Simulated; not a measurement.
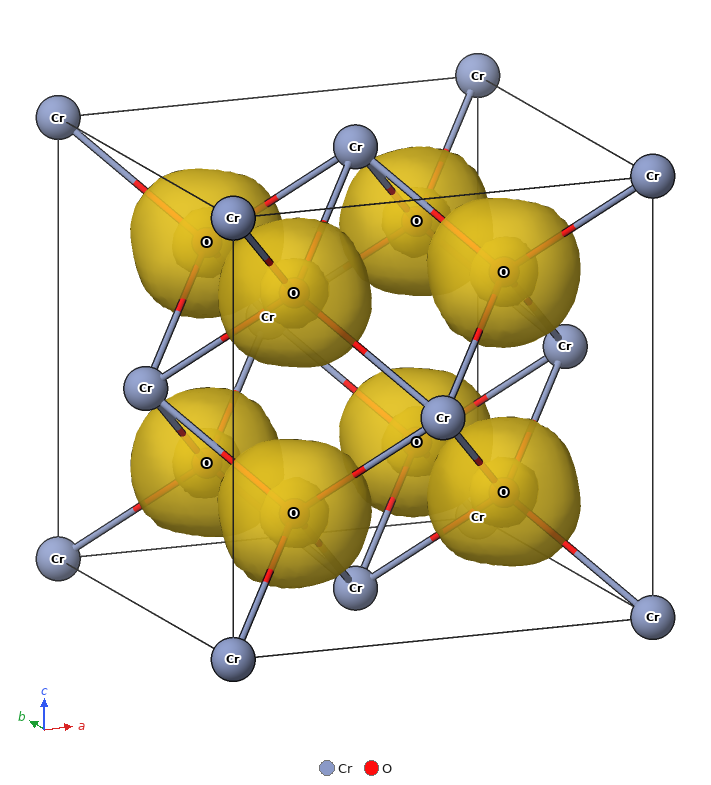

CrO2. Isosurface of the electron localisation function at 0.7 (yellow), seen slightly off an axis. Only the valence region is drawn (cores and ρ < 0.01 e/Å³ removed). Sticks mark near contacts.

Space group Fm-3m; a cell that goes back to a database of computed crystals (as listed there, or changed since), not necessarily the ambient phase; spin-polarised.

Computed with Kohn-Sham DFT of a periodic cell, BLYP, built-in PAW.

Core electrons are frozen (PAW), and the valence fields are smoothed inside the atomic spheres.

Question: Where are the electrons localised?

Answer: At this value the surface marks out eight regions wrapped around O (the valence shell of each), counted in one cell of 12 atoms. Regions shared between cells count once.

Values along some short contacts:
Cr–O (2.06 Å): the ELF peaks at about 0.85 in the valence shell of O, 0.7 Å from its nucleus, and is about 0.25 at the midpoint: no shared electron pair shows on this line.

Cost: the BLYP cell relaxation behind this (3 atoms in its input) needed 4.3 s of wall time on 2 threads of Arm Neoverse V1, with a peak memory of 0.31 GiB. The host was shared, so the time is rough. The program was a development build.
